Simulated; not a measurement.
Consider LaSi₃₁ (cell with a defect).

Input

```
crystal:
  lattice:
    - [5.43383416, -5.43383416, 5.43383416]
    - [-5.43383416, 5.43383416, 5.43383416]
    - [-5.43383416, -5.43383416, -5.43383416]
  atoms:
    - { symbol: La, position: [0.25, 0.0, 0.5], spin: 0.2 }
    - { symbol: Si, position: [0.5, 0.0, 0.25] }
    - { symbol: Si, position: [0.75, 0.0, 0.0] }
    - { symbol: Si, position: [0.0, 0.25, 0.5] }
    - { symbol: Si, position: [0.25, 0.25, 0.25] }
    - { symbol: Si, position: [0.0, 0.0, 0.75] }
    - { symbol: Si, position: [0.75, 0.5, 0.5] }
    - { symbol: Si, position: [0.5, 0.25, 0.0] }
    - { symbol: Si, position: [0.75, 0.25, 0.75] }
    - { symbol: Si, position: [0.0, 0.5, 0.25] }
    - { symbol: Si, position: [0.5, 0.75, 0.5] }
    - { symbol: Si, position: [0.25, 0.5, 0.0] }
    - { symbol: Si, position: [0.75, 0.75, 0.25] }
    - { symbol: Si, position: [0.5, 0.5, 0.75] }
    - { symbol: Si, position: [0.0, 0.75, 0.0] }
    - { symbol: Si, position: [0.25, 0.75, 0.75] }
    - { symbol: Si, position: [0.25, 0.0, 0.75], spin: 0.2 }
    - { symbol: Si, position: [0.5, 0.0, 0.5], spin: 0.2 }
    - { symbol: Si, position: [0.75, 0.0, 0.25] }
    - { symbol: Si, position: [0.0, 0.25, 0.75] }
    - { symbol: Si, position: [0.25, 0.25, 0.5], spin: 0.2 }
    - { symbol: Si, position: [0.0, 0.0, 0.0] }
    - { symbol: Si, position: [0.75, 0.5, 0.75] }
    - { symbol: Si, position: [0.5, 0.25, 0.25] }
    - { symbol: Si, position: [0.75, 0.25, 0.0] }
    - { symbol: Si, position: [0.0, 0.5, 0.5] }
    - { symbol: Si, position: [0.5, 0.75, 0.75] }
    - { symbol: Si, position: [0.25, 0.5, 0.25] }
    - { symbol: Si, position: [0.75, 0.75, 0.5] }
    - { symbol: Si, position: [0.5, 0.5, 0.0] }
    - { symbol: Si, position: [0.0, 0.75, 0.25], spin: 0.2 }
    - { symbol: Si, position: [0.25, 0.75, 0.0] }
  host:
    lattice:
      - [0.0, 2.71691708, 2.71691708]
      - [2.71691708, 0.0, 2.71691708]
      - [2.71691708, 2.71691708, 0.0]
    atoms:
      - { symbol: Si, position: [0.25, 0.25, 0.25] }
      - { symbol: Si, position: [0.0, 0.0, 0.0] }
basis:
  ecutwfc: 420
  xc_grid: 2
kpoints:
  mp_grid: { grid: [2, 2, 2], shift: [0.5, 0.5, 0.5] }
hamiltonian:
  xc: pbesol
scf:
  occupations: { method: gaussian, width: 0.02 }
  lower_state_search: "off"
output:
  forces: true
  stress: false
  eigenvalues: true
  populations: true
  charged_corrections:
    defect_position: [0.25, 0.0, 0.5]
    epsilon: [[13.2946, 0.0, 0.0], [0.0, 13.2946, 0.0], [0.0, 0.0, 13.2946]]
  write_density: true
  write_potential: true
  elf: true
  volumetric_format: npy
magnetization:
  spin_polarized: true
relax:
  adjacent_minimum: "off"
  f_tol: 0.03
  max_steps: 40
```

Command:

```sh
dft run input.yaml --threads 8 --pin off --max-ram 16384MiB --backend cpu --events-out ev --progress --plain --runs-dir out
```

The fields are those of the run's last geometry, not of the input's.

Spin-polarised.

These are results of DFT PBEsol, scalar-relativistic, plane waves, PAW, not measurements.

Q: What will maps of the valence pseudo-density and electron localisation function show?

A: Si–Si (2.30 Å): ρ at the midpoint is about 0.58 e/Å³; the ELF peaks at about 0.95 between the atoms.
La–Si (2.84 Å): ρ at the midpoint is about 0.36 e/Å³; the ELF peaks at about 0.90 in the valence shell of Si, 0.9 Å from its nucleus, and drops to about 0.45 between the two atoms.
Si–Si (2.33 Å): the density is about 0.57 e/Å³ at the midpoint; the ELF peaks at about 0.95 between the atoms.

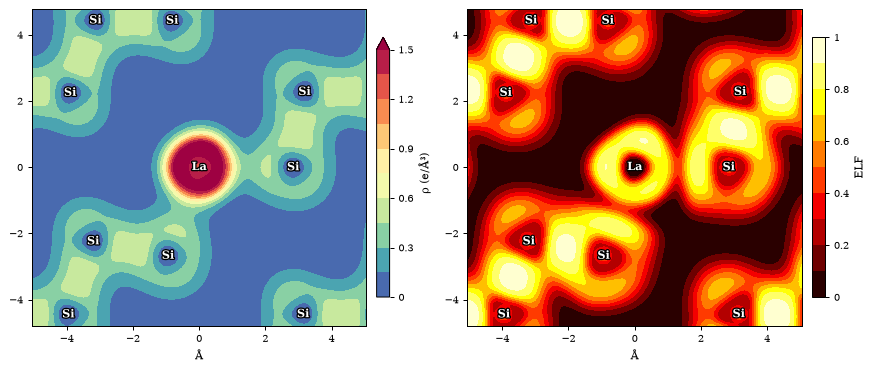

Computed valence pseudo-density and electron localisation function on the (011̄) plane of the calculation cell, in this order. 

In a PAW calculation such maps are meaningful between the atoms, not at the nuclei.

Run time: the PBEsol relaxation behind this (32 atoms in its input) needed 39 s on 8 threads of Arm Neoverse V1, with a peak memory of 1.6 GiB. The machine was shared with other jobs. The program was a development build.
